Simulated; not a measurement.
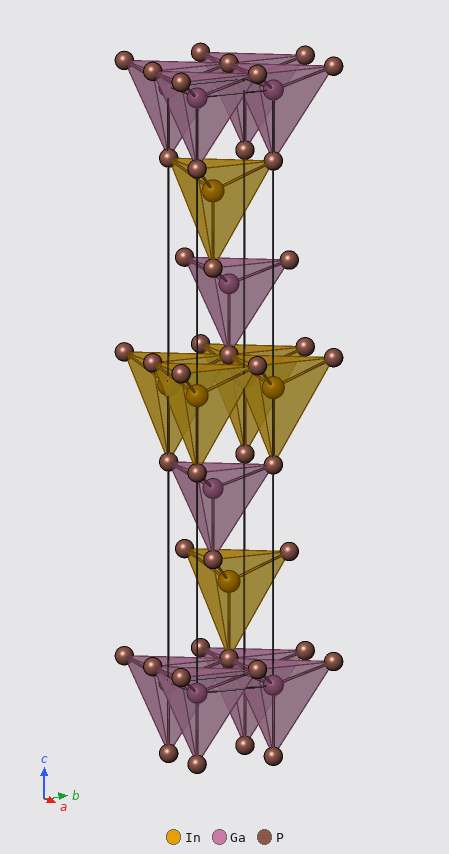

Drawn in the polyhedral manner and seen slightly off an axis. Atoms at the boundary of the conventional unit cell (the box) are drawn once for each face, edge or corner they touch. A few atoms beyond the faces are included.

In words:

The structure is one of InGaP2. Its lattice is rhombohedral (trigonal R), its space group R3m (No. 160). Content of the cell: 3 In, 3 Ga, 6 P (Z = 3). The polyhedra are GaP4 tetrahedra and InP4 tetrahedra; they share corners. Each In atom has four P in a distorted tetrahedral arrangement around it. Around each Ga lie four P in a distorted tetrahedral arrangement. P takes two kinds of site: 3a with three In and one Ga in a distorted tetrahedral arrangement; 3a with three Ga and one In in a distorted tetrahedral arrangement. The bonds build a three-dimensional framework.

Source of the structure: a structure listed in the Materials Project. The cell was then strained or its atoms displaced on purpose. An electronic-structure calculation with the program was run on it.

At this level of theory the run's own cell isn't at rest (compressed, at 28 GPa and force components up to 2.7 eV/Å), so its distances can differ from those at equilibrium, the more so the softer the solid.

Cost: the r2SCAN single point behind this (4 atoms in its input) took 63 s (wall time) on one thread of Intel Xeon at 2.7 GHz, with a peak memory of 0.72 GiB. Command: `dft run input.yaml --threads 1 --pin off --max-ram 2560MiB --backend cpu --events-out ev --progress --plain --runs-dir out`. The host was shared with other jobs. The program was a development build.
